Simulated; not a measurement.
**Run report: PtTe2, single-point calculation**

PtTe2 (slab, 6 atoms in the cell), computed with DFT PBE+D3(BJ), scalar-relativistic, plane waves, PAW, PAW set soft_1, no spin polarisation.

The structure derives from an entry of the Crystallography Open Database. Figures and captions count atoms from 1; the log counts them from 0 in places.

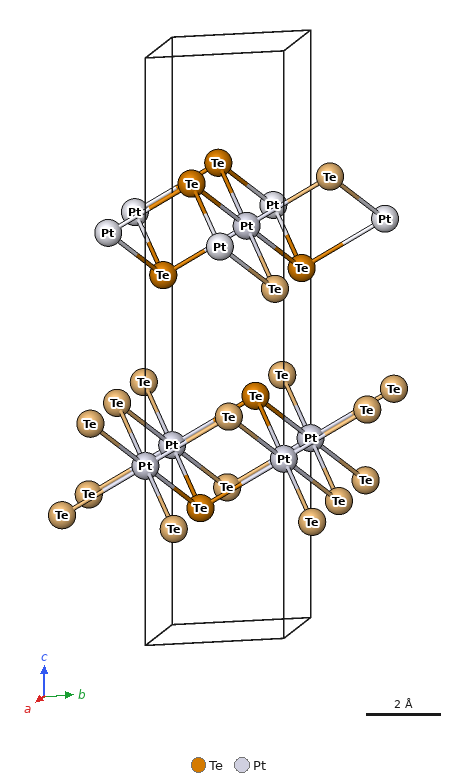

Figure 1. The input geometry (ball-and-stick view of the cell of the calculation, with the vacuum cut short, seen slightly off an axis; neighbours outside the cell are drawn fainter).

### Results in brief

- outcome: converged
- electrons treated: 100
- free energy: −52974.1956 eV
- work function, top face: 4.28 eV
- work function, bottom face: 4.28 eV
- Fermi energy: 4.095 eV
- gap on the k-point mesh: 0.13 eV
- work function (upper face): 4.28 eV
- largest force (length of the vector): 0.094 eV/Å
- hardware: 1 thread of Arm Neoverse V1, 24 GiB of memory available, shared host
- wall time: 98 s
- peak memory: 0.78 GiB

### Remarks

Warnings of the run: the exchange-correlation potential is rough where the density is thin. Spin–orbit coupling is left out, which matters for Pt.

### Input
```yaml
crystal:
  lattice:
    - [3.9734935633, 0.0, 0.0]
    - [-1.9867467817, 3.4411463676, 0.0]
    - [0.0, 0.0, 23.1334675916]
  atoms:
    - { symbol: Te, position: [0.6666666667, 0.3333333333, 0.1945233667] }
    - { symbol: Pt, position: [0.0, 0.0, 0.2554034269] }
    - { symbol: Te, position: [0.3333333333, 0.6666666667, 0.316283487] }
    - { symbol: Te, position: [0.3333333333, 1.0, 0.4645535198] }
    - { symbol: Pt, position: [-0.3333333333, 0.6666666667, 0.52543358] }
    - { symbol: Te, position: [0.0, 1.3333333333, 0.5863136401] }
basis:
  ecutwfc: 420
kpoints:
  mp_grid: { grid: [9, 9, 1] }
hamiltonian:
  xc: pbe
  pseudopotentials: { kind: paw, paw: { folder: soft_1 } }
  dispersion: d3bj
scf:
  occupations: { method: gaussian, width: 0.05 }
output:
  forces: true
  eigenvalues: true
  write_density: true
  write_potential: true
  elf: true
  volumetric_format: npy
efield:
  axis: 3
  dipole_correction: true
  ramp_width: 0.04
```

Run as:
```bash
dft run input.yaml --threads 1 --pin off --max-ram 3072MiB --backend cpu --events-out ev --progress --plain --runs-dir out
```

### The program's output
```
Engine: dft, aarch64-unknown-linux-gnu
Pseudopotentials: kind: paw
Pseudopotential: Te, paw, valence charge 16, recommended cutoff 420 eV (normal), [file]
Pseudopotential: Pt, paw, valence charge 18, recommended cutoff 420 eV (normal), [file]
Functional definition: PBE
  parameter kappa = 0.804
  parameter beta = 0.06672455060314922
  exchange = pbe_x(kappa = kappa, mu = beta*pi^2/3)
  correlation = pbe_c(beta = beta)
Crystal: 6 atoms, lattice volume = 316.313 Å³
Basis set: ecut = 420 eV, 6269 PW (Γ), exchange–correlation on 54×54×320 points (8 copies of the dense FFT grid, shifted against one another)
Bands: 60, of which v1, the nominal top of the filled ones, is band 50 counted from 1 (49 counted from 0)
Symmetry: 1 space group operations
k-points: 41 of 81 (time reversal used)
Non-local potential: Te, projectors of the file, l = 0: 2, l = 1: 2, l = 2: 2, l = 3: 1
Non-local potential: Pt, projectors of the file, l = 0: 3, l = 1: 2, l = 2: 2, l = 3: 1
PAW form: soft (Blöchl's): semilocal exchange-correlation on the pseudo side does not see the compensation charge
PAW one-centre angular grid: Te, 590 points (default); XC on 64 Gauss nodes
PAW one-centre angular grid: Pt, 590 points (default); XC on 64 Gauss nodes
Initial density: superposition of atomic densities (neutral atoms: chi_scale 0, normalization atom)
Initial wavefunctions: pseudopotential atomic-orbital guess
Functional: x = pbe(κ = 0.804, μ = 0.2195149727645171), c = pbe(β = 0.06672455060314922)
SCF iter   1: F=—  HF=-52975.054521 eV  |F-HF|=—  |Δ(HF+E_count)|=         —  Δρ=3.97e-2  dr2=4.63e0  ethr=3.10e-3  p=0.000 e·Å  D=8.20e-7 V/Å  ΔV_dip=-0.00 eV  dr2_dipole=9.06e-9  V_vac-E_F(+/−)=4.45/4.45 eV  ⟨swp⟩=10.8  Hψ=11138  notcnv=0  defer=16
efield: sawtooth ramp at fractional position 0.8704 (placed from the atoms, in the widest stretch of the axis that holds none; the zero of the levels goes with the place), width 0.0400; the density the first Hamiltonian is built on has a dipole p = 0.000 e·Å; the dipole correction subtracts the counter field D = 8.20e-7 V/Å, which shifts the + side's vacuum level by -0.00 eV against the − side's; the planar-averaged density in the ramp window peaks in size at 6.2e-6 e/Å³
preconditioner: auto → Resta (q_TF=auto, 2.252 Å⁻¹)  ε∞=3.7  [insulator: Δε(μ)=0.437 eV  Ē_g=8.430 eV  σ=0.050 eV  W_gap=1.00  n_scr=70 (ndim 8)  ℏωp=13.8 eV  f_vac=0.465  D(μ)=0.00/eV (n_scr^D=0)  ε∞_Penn≈3.7  vacuum switching on, ρ_ref=5.2e-3 e/Å³]
SCF iter   2: F=—  HF=-52974.452867 eV  |F-HF|=—  |Δ(HF+E_count)|=   6.02e-1  Δρ=1.60e-2  dr2=1.59e0  ethr=3.10e-3  p=-0.000 e·Å  D=-1.00e-5 V/Å  ΔV_dip=0.00 eV  dr2_dipole=9.08e-8  V_vac-E_F(+/−)=4.75/4.75 eV  ⟨swp⟩=3.0  Hψ=5233  notcnv=0  defer=209
preconditioner: auto → LDOS  [metal: Δε(μ)=0.024 eV  Ē_g=8.690 eV  σ=0.050 eV  W_gap=0.26  n_scr=70 (ndim 8)  ℏωp=13.8 eV  f_vac=0.466  D(μ)=3.21/eV (n_scr^D=8)  β→1.0]
SCF iter   3: F=—  HF=-52974.195976 eV  |F-HF|=—  |Δ(HF+E_count)|=   2.57e-1  Δρ=4.90e-3  dr2=5.99e-2  ethr=1.59e-3  p=-0.000 e·Å  D=-3.70e-5 V/Å  ΔV_dip=0.00 eV  dr2_dipole=1.10e-7  V_vac-E_F(+/−)=4.44/4.44 eV  ⟨swp⟩=2.7  Hψ=3203  notcnv=0  defer=195
SCF iter   4: F=—  HF=-52974.198585 eV  |F-HF|=—  |Δ(HF+E_count)|=   2.61e-3  Δρ=1.47e-3  dr2=1.33e-2  ethr=5.99e-5  p=-0.000 e·Å  D=-5.19e-5 V/Å  ΔV_dip=0.00 eV  dr2_dipole=4.53e-8  V_vac-E_F(+/−)=4.32/4.32 eV  ⟨swp⟩=2.0  Hψ=4224  notcnv=0  defer=187
SCF iter   5: F=—  HF=-52974.195433 eV  |F-HF|=—  |Δ(HF+E_count)|=   3.15e-3  Δρ=4.20e-4  dr2=1.79e-3  ethr=1.33e-5  p=-0.000 e·Å  D=-1.82e-5 V/Å  ΔV_dip=0.00 eV  dr2_dipole=4.07e-8  V_vac-E_F(+/−)=4.27/4.27 eV  ⟨swp⟩=2.0  Hψ=4053  notcnv=0  defer=187
SCF iter   6: F=—  HF=-52974.195557 eV  |F-HF|=—  |Δ(HF+E_count)|=   1.24e-4  Δρ=1.57e-4  dr2=4.62e-4  ethr=1.79e-6  p=0.000 e·Å  D=1.89e-6 V/Å  ΔV_dip=-0.00 eV  dr2_dipole=1.52e-9  V_vac-E_F(+/−)=4.29/4.29 eV  ⟨swp⟩=2.0  Hψ=2972  notcnv=0  defer=187
SCF iter   7: F=—  HF=-52974.195558 eV  |F-HF|=—  |Δ(HF+E_count)|=   1.70e-6  Δρ=4.77e-5  dr2=1.67e-5  ethr=4.62e-7  p=-0.000 e·Å  D=-3.68e-6 V/Å  ΔV_dip=0.00 eV  dr2_dipole=6.31e-9  V_vac-E_F(+/−)=4.28/4.28 eV  ⟨swp⟩=2.2  Hψ=2995  notcnv=0  defer=187
SCF iter   8: F=—  HF=-52974.195606 eV  |F-HF|=—  |Δ(HF+E_count)|=   4.78e-5  Δρ=1.72e-5  dr2=1.62e-6  ethr=1.67e-8  p=-0.000 e·Å  D=-6.56e-7 V/Å  ΔV_dip=0.00 eV  dr2_dipole=1.66e-10  V_vac-E_F(+/−)=4.28/4.28 eV  ⟨swp⟩=2.8  Hψ=4723  notcnv=0  defer=187
SCF iter   9: F=-52974.195607 eV  HF=-52974.195607 eV  |F-HF|=2.85e-8  |Δ(HF+E_count)|=   9.84e-7  Δρ=3.14e-6  dr2=5.54e-8  ethr=1.00e-10  p=-0.000 e·Å  D=-1.07e-6 V/Å  ΔV_dip=0.00 eV  dr2_dipole=1.30e-9  V_vac-E_F(+/−)=4.28/4.28 eV  ⟨swp⟩=19.5  Hψ=22035  notcnv=0
SCF 1 converged in 9 iterations: F = -52974.195607 eV  dr2 = 5.54e-8
  greatest PAW one-centre occupation: 1.000 electrons in one spin orbital (limit 2), on the Pt atom at site 1 (counted from 0), in its partial waves of l = 0
```

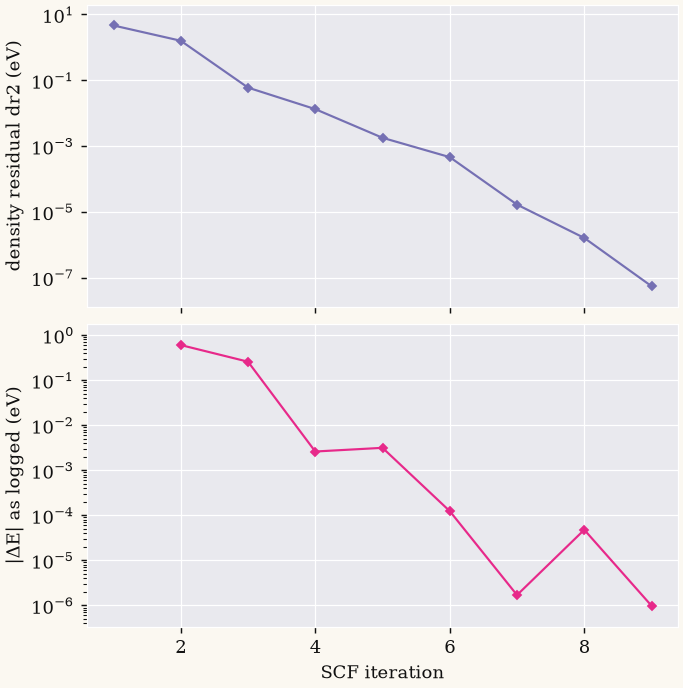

Figure 2. Convergence of the self-consistent field: density residual dr2 and size of the energy change against the SCF iteration. The residual falls at every step.

```
WARN: The output density's exchange-correlation potential varies sharply where the density is thin. Do not read a vacuum level from v_tot or v_xc, or from such a field of the output density. On a cell that repeats whose density bears no net charge and no dipole along the vacuum's axis use v_es (v_loc + v_h of the components); under efield.dipole_correction with no amplitude use v_es + v_field, which holds any external_charges[].barrier, or the levels of the report's work_function block, which leave it out; under a non-zero efield.amplitude the vacuum is tilted and has no level; on a cell that repeats and bears such a dipole with no correction it is tilted too, and efield.dipole_correction with no amplitude gives each side of its ramp a level where efield: is served; in a cell that repeats whose density bears a net charge (total_charge, or a fill off its count) it is curved and has none; of a slab under crystal.periodic whose density bears no net charge use v_es, which has a level on each side, short of where the two are joined; of another it falls or rises all the way out and has none; of a slab beside external_charges read slab_vacuum_level instead, which it has where they leave it neutral. The grid or the basis barely resolves most such structure, and the values can differ between equally converged runs; as a rule a tighter scf.convergence.dr2_threshold does not remove it. Where the density itself ripples (under the LDA too) a higher basis.ecutwfc lessens it. The files hold the spikes' plane waves up to the density's cutoff. Files: v_tot_of_output_density and the like, and their columns of v_z.tsv (output.write_potential); v_xc_of_output_density and the like, and their columns of v_comp_z.tsv (output.write_potential_components). Measured: with its Gaussian average of σ = 0.25 Å subtracted twice, the exchange-correlation potential is over 0.1 eV at 252 of the grid points where the equally averaged density (valence and model cores) is under 1e-3 e/Å³, and 0.388 eV at the most among them, at an averaged density of 6.9e-8 e/Å³. The input density's (outcome.potential() and, of a run that writes arrays, v_tot and v_xc) is over 0.1 eV, so measured, at 55 points of its own thin density, 0.116 eV at the most. See output.write_potential in the manual, Limitations
SCF converged after 9 iterations
Free energy (F): -52974.195607 eV
Harris-Foulkes:  -52974.195607 eV  (|F-HF|=2.85e-8)
Internal energy: -52974.195239 eV  (E = F + TS)
E sigma→0 (E₀):  -52974.195423 eV
Entropy (-TS):   -0.000368 eV (-0.061 meV/atom)
Fermi energy:    4.095122 eV
Dipole field:    D = 0.000038 V/Å  (p = 0.000066 e·Å, saw-weighted, corrected)
Work function:   Φ+ = 4.2804 eV   Φ− = 4.2813 eV
Levels:          The Fermi level and band energies are counted from a zero that moves with the ramp; work functions are not
--- Per-component energies (eV) ---
  E_band       = -2352.989129
  E_kinetic    = 1883.138882
  E_local      = -75802.573457  (includes V_loc(G=0)·N_el)
  E_nonlocal   = 668.855474
  E_hartree    = 37033.563026
  E_xc         = -955.001672
  E_vxc        = -951.020117  (∫ρ·V_xc dr)
  E_paw        = -37652.293537  (= ΣΔE_a)
  E_vpaw       = -2218.544664  (= ΣTr[D̂ρ^β])
  E_aug_tail   = 0.002507  (compensation charges beyond the density's cutoff)
  E_efield     = 0.000000  (sawtooth field / dipole correction)
  E_vefield    = 0.000000  (∫n·V_field dr)
  E_ewald      = 21852.565216
  E_disp       = -2.451679  (pairwise vdW)
  E_smearing   = -0.000368  (= −TS)
  E_closure    = 0.000000  (closes the sum)
  Σ components = -52974.195607   (vs F -52974.195607, Δ=0.00e0)
--- Forces (eV/Å), atoms counted from 1 ---
  atom   1  Te     0.02744667    -0.04839811    -0.01101176
  atom   2  Pt    -0.01271755     0.04466351     0.08218810
  atom   3  Te     0.03481130    -0.07713561    -0.01749779
  atom   4  Te    -0.03481117     0.07713613     0.01750056
  atom   5  Pt     0.01271655    -0.04466178    -0.08217843
  atom   6  Te    -0.02744654     0.04839699     0.01100540
  max |Σ_I F_I| component: 6.07e-6 eV/Å
--- Band table (eV; the first three rows and the last of 41) ---
  k-point 0: bands = ["-95.2275", "-95.2274", "-49.3871", "-49.3871", "-49.3827", "-49.3827", "-49.3490", "-49.3490", "-33.2947", "-33.2945", "-33.2915", "-33.2914", "-33.2761", "-33.2735", "-33.2715", "-33.2712", "-33.2654", "-33.2640", "-33.2513", "-33.2513", "-33.2505", "-33.2505", "-33.2196", "-33.2196", "-33.2170", "-33.2170", "-33.2065", "-33.2065", "-9.3383", "-9.2273", "-7.4676", "-7.2169", "-1.8640", "-1.4468", "-1.4457", "-1.4383", "-1.4378", "-1.3305", "0.2759", "0.2769", "0.2786", "0.2795", "1.3637", "1.8055", "2.4738", "3.6247", "3.6284", "3.6389", "3.7221", "3.8042", "5.9495", "5.9597", "6.0828", "6.0898", "7.5130", "7.6694", "7.9532", "8.2162", "8.5206", "9.3820"]
  k-point 1: bands = ["-95.2275", "-95.2274", "-49.3872", "-49.3872", "-49.3832", "-49.3832", "-49.3489", "-49.3489", "-33.2947", "-33.2944", "-33.2911", "-33.2910", "-33.2760", "-33.2735", "-33.2715", "-33.2711", "-33.2653", "-33.2638", "-33.2508", "-33.2508", "-33.2504", "-33.2504", "-33.2196", "-33.2196", "-33.2172", "-33.2172", "-33.2062", "-33.2062", "-9.2032", "-9.0915", "-7.4488", "-7.2145", "-1.7716", "-1.4811", "-1.4732", "-1.3835", "-1.3775", "-1.2014", "0.1503", "0.1587", "0.2191", "0.2217", "1.2472", "1.5172", "2.5898", "3.1552", "3.2590", "3.5245", "3.5914", "4.0304", "5.0852", "5.2813", "5.7992", "5.8716", "7.8165", "7.9918", "8.4942", "8.7142", "8.8924", "9.2013"]
  k-point 2: bands = ["-95.2274", "-95.2274", "-49.3875", "-49.3875", "-49.3843", "-49.3843", "-49.3489", "-49.3489", "-33.2946", "-33.2944", "-33.2899", "-33.2898", "-33.2759", "-33.2735", "-33.2716", "-33.2711", "-33.2650", "-33.2634", "-33.2504", "-33.2503", "-33.2496", "-33.2495", "-33.2197", "-33.2196", "-33.2176", "-33.2176", "-33.2054", "-33.2054", "-8.8211", "-8.7082", "-7.4070", "-7.2167", "-1.7024", "-1.4904", "-1.3203", "-1.2358", "-1.2258", "-0.9366", "-0.3526", "-0.3344", "0.1384", "0.1437", "0.9170", "0.9548", "2.2862", "2.6685", "3.0585", "3.1009", "3.1695", "3.3920", "4.2752", "4.9056", "5.5853", "5.6881", "7.6916", "7.9641", "8.3564", "8.4789", "9.5788", "9.7846"]
  k-point 40: bands = ["-95.2274", "-95.2274", "-49.3903", "-49.3903", "-49.3840", "-49.3840", "-49.3487", "-49.3487", "-33.2936", "-33.2934", "-33.2894", "-33.2891", "-33.2760", "-33.2739", "-33.2717", "-33.2716", "-33.2635", "-33.2620", "-33.2506", "-33.2505", "-33.2470", "-33.2470", "-33.2204", "-33.2203", "-33.2174", "-33.2174", "-33.2044", "-33.2043", "-7.9563", "-7.8185", "-7.3940", "-7.2573", "-2.1511", "-2.1104", "-1.3120", "-1.1995", "-0.9338", "-0.7997", "-0.4260", "-0.2231", "0.1117", "0.1241", "0.7343", "0.7653", "1.0956", "1.2722", "1.7619", "1.9457", "2.3498", "2.7431", "4.6393", "5.1095", "5.2638", "5.5697", "7.0956", "7.6393", "9.1837", "9.4140", "9.7013", "9.8443"]
```

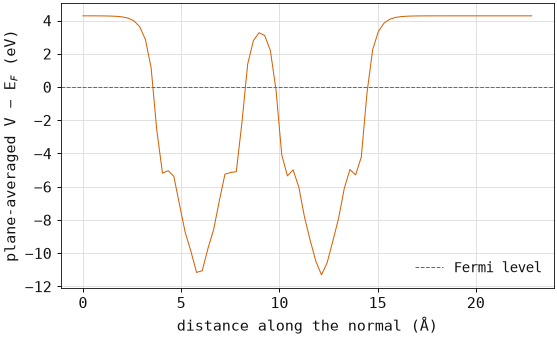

Figure 3. Plane average of the electrostatic potential energy of an electron across the cell, from the Fermi level. The vacuum level lies 4.28 eV above the Fermi level.

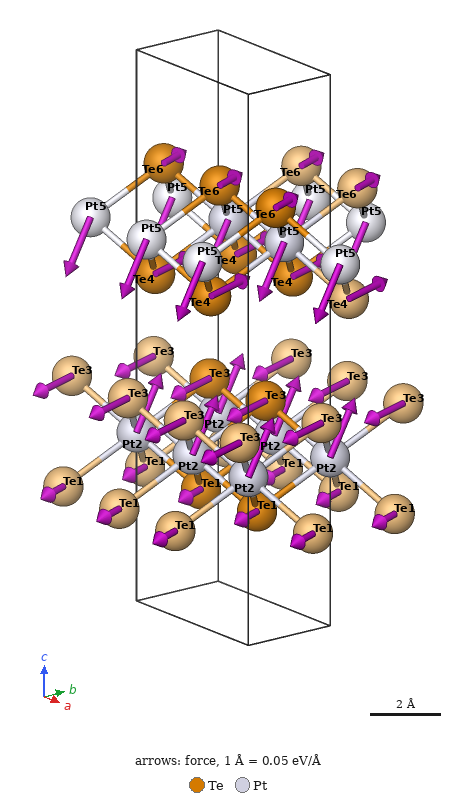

Figure 4. Forces on the atoms as pink arrows (ball-and-stick view of the 2 × 1 repeat of the cell, with the vacuum cut short, seen slightly off an axis; neighbours outside the cell are drawn fainter; atoms are numbered from 1 in the order of the input). The largest act on Pt2, Pt5 (0.09 eV/Å); Te3, Te4 (0.09 eV/Å); Te1, Te6 (0.06 eV/Å). The geometry is not a stationary point of this energy.

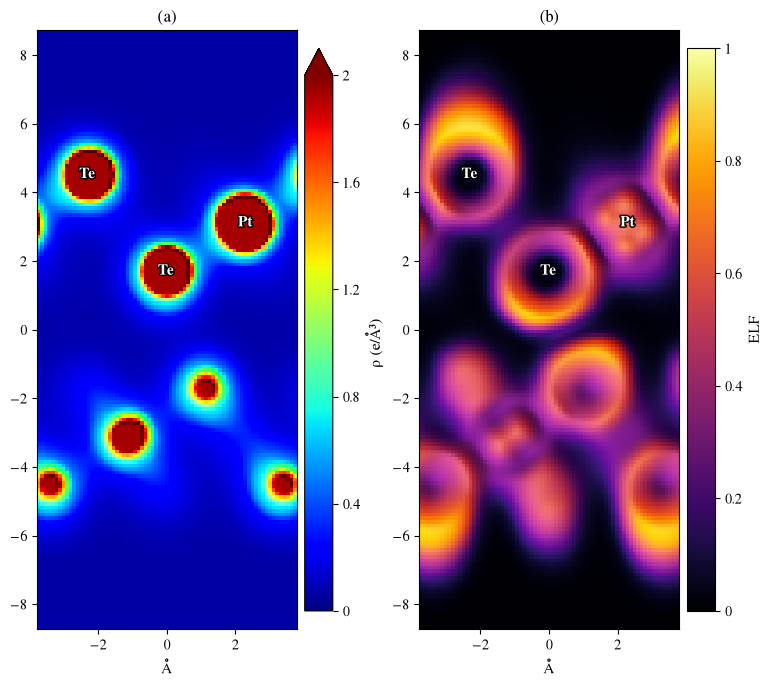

Figure 5. (a) valence electron density; (b) electron localisation function on the (110) plane of the calculation cell, a cut from vacuum to vacuum. The section cuts through Te and Pt sites. Te–Pt (2.69 Å): ρ at the midpoint is about 0.49 e/Å³; the ELF is about 0.55 at the midpoint. The density dies away to nearly zero in the vacuum. The strong features right at Pt lie inside the PAW spheres (semicore, d or f shells) and say nothing about bonding. In a PAW calculation such maps are meaningful between the atoms, not at the nuclei.

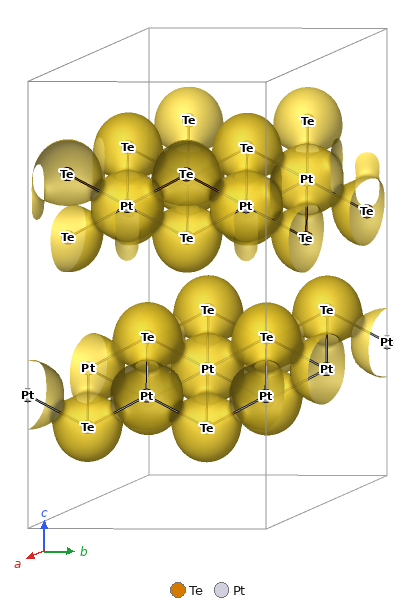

Figure 6. Isosurface of the valence electron density at 0.4 e/Å³ (yellow), seen at an oblique angle. Sticks mark near contacts. At this value the density is joined into sheets; it holds about 85 % of the electrons treated as valence (semicore included). On the grid the lowest density along these lines, outside the cores, is 0.49 e/Å³ (Te–Pt, 2.69 Å).
